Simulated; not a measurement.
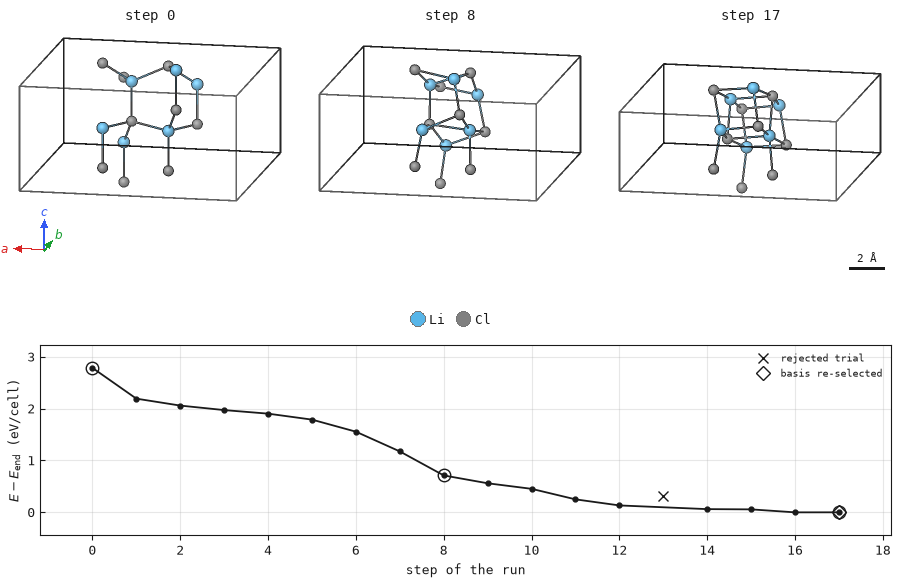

Frames of a relaxation of a wire of composition LiCl, marked on the history of the run. The picture is a ball-and-stick view of the cell of the calculation, with the vacuum cut short, seen from a free direction.

Case: wire along [0 0 1], 12 atoms a period.

Level of theory: DFT PBE, scalar-relativistic, plane waves, PAW. Settings: plane-wave cutoff 420 eV; k-point mesh 1 × 1 × 5; occupations gaussian; smearing width 0.05 eV; collinear spin; cell relaxed at fixed a, b, alpha, beta, gamma; force threshold 0.02 eV/Å; at most 45 steps.

Describe the path.

Answer. The largest moves relative to the structure's centre, 1.37 Å, are those of Li atoms. By element the largest moves are Li 1.37 Å, Cl 1.13 Å. Along the periodic axis the drawn cell goes c 6.289 → 4.747 Å (−24.5 %). Some distances before and after: Cl–Li 4.594 → 2.387 Å, Cl–Li 3.896 → 2.381 Å, Cl–Li 3.896 → 2.413 Å, Cl–Li 2.388 → 2.607 Å. New near contacts form: Cl–Li (3.90 → 2.38 Å), Cl–Li (3.90 → 2.41 Å), Cl–Li (4.59 → 2.39 Å). Among the angles between lasting bonds that change: Cl–Li–Cl 110.6° → 172.3°, Li–Cl–Li 110.6° → 161.7°, Li–Cl–Li 110.6° → 80.8°. After 15 accepted moves (17 points after the start) the energy has fallen by 2.787 eV per cell of the calculation. Largest force component: 0.57 eV/Å at the start, 0.015 eV/Å at the end. The line search rejected the trial step at point 13 of the run, counted from 0. The SCF was repeated once at an unchanged geometry on a basis and grid sized afresh for the cell, which shifted the energy by 0.7 meV per cell of the calculation at most. The program noted that the starting moments weren't kept. The run took 3.2 min on 4 threads of Intel(R) Xeon(R) Platinum 8559C (Emerald Rapids), on a shared host, peak memory 2 GiB. Energy changes below include the shifts from bases selected anew. From step 0 to 8: Li atoms move most (1.31 Å), energy −2.075 eV per cell of the calculation. From step 8 to 17: Li atoms move most (0.41 Å), energy −0.712 eV per cell of the calculation.
